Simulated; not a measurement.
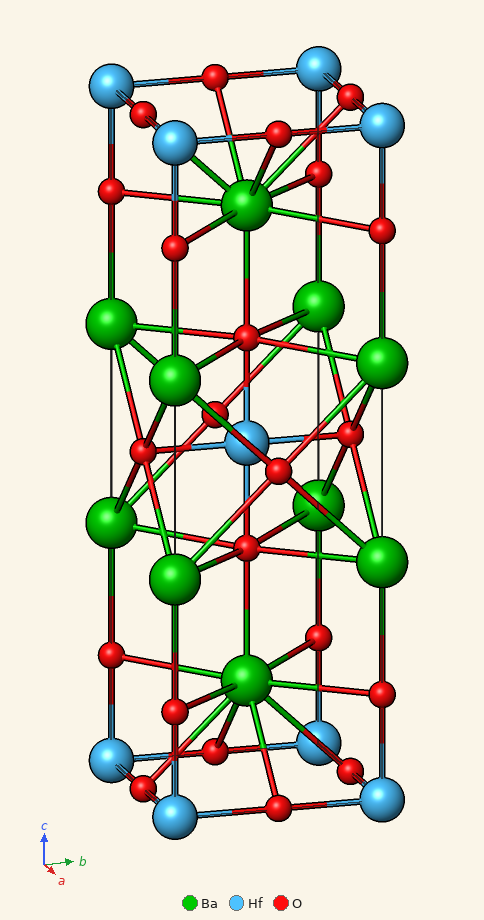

Shown here is a ball-and-stick view of the crystal, taken slightly off an axis. Lines trace the edges of the conventional unit cell.

Edges and angles: a = 4.167 Å, b = 4.167 Å, c = 13.481 Å, α = 90.00°, β = 90.00°, γ = 90.00°.

Connected in the drawing: Ba–O up to 3.48 Å, Hf–O up to 2.64 Å (cut-off distances).

Work out the formula from the picture.

Ba$_{2}$HfO$_{4}$. The cell holds 4 Ba, 2 Hf, 8 O, counting shared atoms by their share.

Lattice type?

Body-centred tetragonal.

What space-group symmetry does the structure have?

I4/mmm (No. 139), with Ba on 4e, Hf on 2a, O on 4c and O on 4e.

What does the coordination shell of Hf look like?

Each Hf has six O in an octahedral arrangement at about 2.1 Å.

Describe the connectivity.

With all bonds counted the structure is a three-dimensional framework. Leaving out the bonds to Ba, what remains is HfO4 layers parallel to (001).

Starting structure: a structure listed in the Materials Project. Earlier steps of the study, as a rule a relaxation of our own, may have changed the cell and positions, so they can lie some per cent off the listed ones. It went into a calculation with the program.

Time and hardware: the PBE0 single point behind this (7 atoms in its input) took 7.4 min (wall time) on 4 threads of Arm Neoverse V2, with a peak memory of 5.9 GiB. The command was `dft run input.yaml --threads 4 --pin off --max-ram 6451MiB --backend cpu --events-out ev --progress --plain --runs-dir out`. The host was shared with other jobs. The program was a development build.
